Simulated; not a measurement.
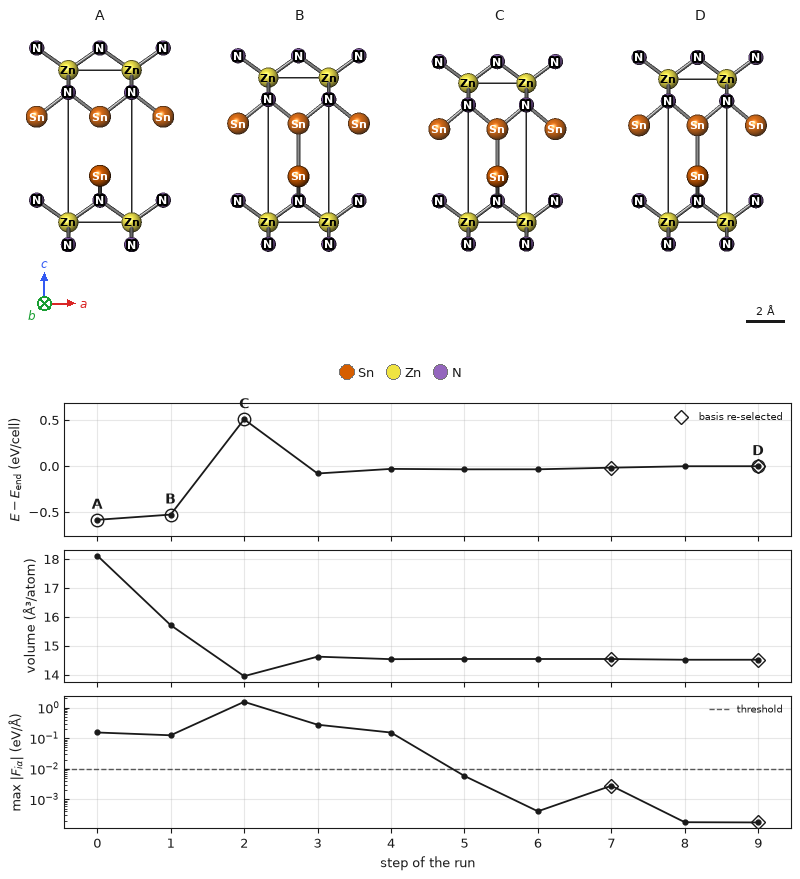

Frames of a relaxation of crystalline ZnSn2N2 (set up in P-4m2), marked on the history of the run. Style: ball-and-stick. Shown: the cell of the calculation, along the b axis.

The run lets cell and atoms move.

All numbers below come from an electronic-structure code, Kohn-Sham DFT of a periodic cell, PBEsol, built-in PAW.

Input
```yaml
crystal:
  lattice:
    - [3.352326, 0.0, 0.0]
    - [0.0, 3.352326, 0.0]
    - [0.0, 0.0, 8.064209]
  atoms:
    - { symbol: Sn, position: [0.5, 0.5, 0.305827] }
    - { symbol: Sn, position: [0.5, 0.5, 0.694173] }
    - { symbol: Zn, position: [0.0, 0.0, 0.0] }
    - { symbol: "N", position: [0.0, 0.5, 0.85419] }
    - { symbol: "N", position: [0.5, 0.0, 0.14581] }
hamiltonian:
  xc: pbesol
  pseudopotentials: { kind: paw }
kpoints:
  mp_grid: { grid: [8, 8, 4] }
scf:
  occupations: { method: fermi_dirac, width: 0.05 }
output:
  forces: true
  stress: true
  eigenvalues: true
relax:
  f_tol: 0.01
  max_steps: 40
  cell: { stress_tol: 0.05, p_target: 20.0 }
```

Run as
```bash
dft run input.yaml --threads 2 --pin off --max-ram 5632MiB --backend cpu --events-out ev --progress --plain --runs-dir out
```

### Describe the path.

The largest moves relative to the cell, 0.13 Å, are those of Sn atoms. By element the largest moves are Sn 0.13 Å, N 0.04 Å. Zn stays in place. The volume changes by −19.9 %, with a = b 3.352 → 3.093 Å (−7.7 %), c 8.064 → 7.586 Å (−5.9 %). Some distances before and after: Sn–Sn 3.132 → 2.693 Å, N–Zn 2.047 → 1.928 Å, N–Sn 2.115 → 2.018 Å. Bond angles that change, for instance: N–Sn–N 104.8° → 100.1°, Sn–N–Sn 104.8° → 100.1°, Zn–N–Zn 109.9° → 106.7°. The space group stays P-4m2 (No. 115). After 7 accepted moves (9 points after the start) the energy has risen by 0.582 eV per cell of the calculation. With the target pressure of 20 GPa, the enthalpy E + pV changes by −1.669 eV per cell of the calculation. The largest force component goes from 0.15 to 0.00017 eV/Å. The pressure goes from −4.40 to 19.99 GPa. At 2 points the geometry stayed and the basis and grid were re-selected for the new cell (energy shift of 17.7 meV per cell of the calculation at most each time). Energy changes below include the shifts from bases selected anew. From step 0 to 1: Sn atoms move most (0.09 Å), volume −13.3 %, energy +56.7 meV per cell of the calculation. From step 1 to 2: Sn atoms move most (0.09 Å), volume −11.2 %, energy +1.034 eV per cell of the calculation. From step 2 to 9: Sn atoms move most (0.06 Å), volume +4.1 %, energy −0.509 eV per cell of the calculation.

```tsv
step	E − E(0), meV/atom	largest force component, eV/Å	pressure, GPa	volume, Å³/atom	note
0	0.00	0.1540	-4.40	18.125	
1	11.34	0.1248	8.57	15.716	
2	218.18	1.5535	28.15	13.951	
3	100.58	0.2770	19.35	14.626	
4	110.57	0.1534	19.79	14.539	
5	109.60	0.0058	19.99	14.545	
6	109.66	0.0004	20.00	14.545	
7	113.20	0.0028	19.69	14.545	same geometry, new basis
8	116.31	0.0002	19.99	14.519	
9	116.37	0.0002	19.99	14.519	same geometry, new basis
```

Timing: the PBEsol cell relaxation behind this (5 atoms in its input) took 35 s of wall time on 2 threads of Intel Xeon 6975P-C (Granite Rapids), with a peak memory of 0.48 GiB. The host was shared, so the time is rough. The program was a development build.
